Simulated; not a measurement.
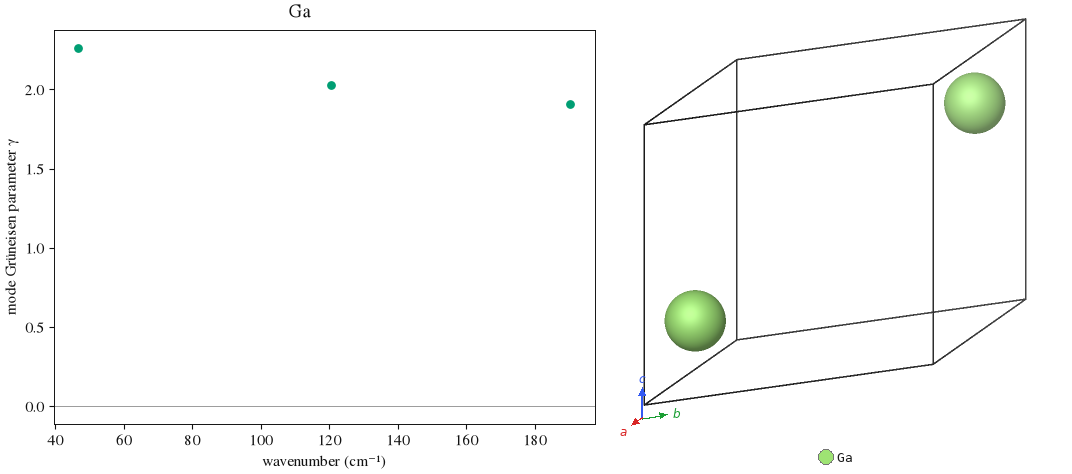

The picture above shows the mode Grüneisen parameters against frequency for Ga, space group Cmcm (No. 63). The cell is drawn beside the plot.

Structure:
```
CELL_PARAMETERS angstrom
1.36856 -3.97248 0.00000
1.36856 3.97248 0.00000
0.00000 0.00000 3.30573
ATOMIC_POSITIONS crystal
Ga 0.86628 0.13372 0.25000
Ga 0.13372 0.86628 0.75000
```

Method: mode Grüneisen parameters, minus d ln(frequency) over d ln(volume), from cells at 0.98 and 1.02 times the rest volume with shape and atoms relaxed, modes matched by rank; plane waves with PAW datasets, Γ-centred k mesh. Level: PBEsol, no spin polarisation.

| setting | value |
| --- | --- |
| wave cutoff | 420 eV |
| k mesh | 16×16×14 |
| occupations | Fermi–Dirac |
| smearing width | 0.15 eV |
| phonon method | linear response |
| q mesh | 1×1×1 |

**What range do the mode Grüneisen parameters cover, and does any mode soften under pressure?**

They run from 1.91 to 2.26; none is negative, so every mode shown stiffens under compression.

Limits of the calculation: metal sensitive to the k mesh.

The computed values:

```csv
at,frequency (cm⁻¹),γ
(0 0 0),46.7,2.26
(0 0 0),120.6,2.03
(0 0 0),190.3,1.91
```

Wall time of the runs: PBEsol fixed-volume relaxation (2 runs, 2 atoms), 64 to 67 s each; PBEsol cell relaxation (2 atoms), 80 s; PBEsol phonon run (3 runs), 2 to 2.2 min each. They ran on one thread of Arm Neoverse V2. The times give a sense of scale, and aren't a controlled comparison. The hosts were shared, so the times are rough. The program was a development build.
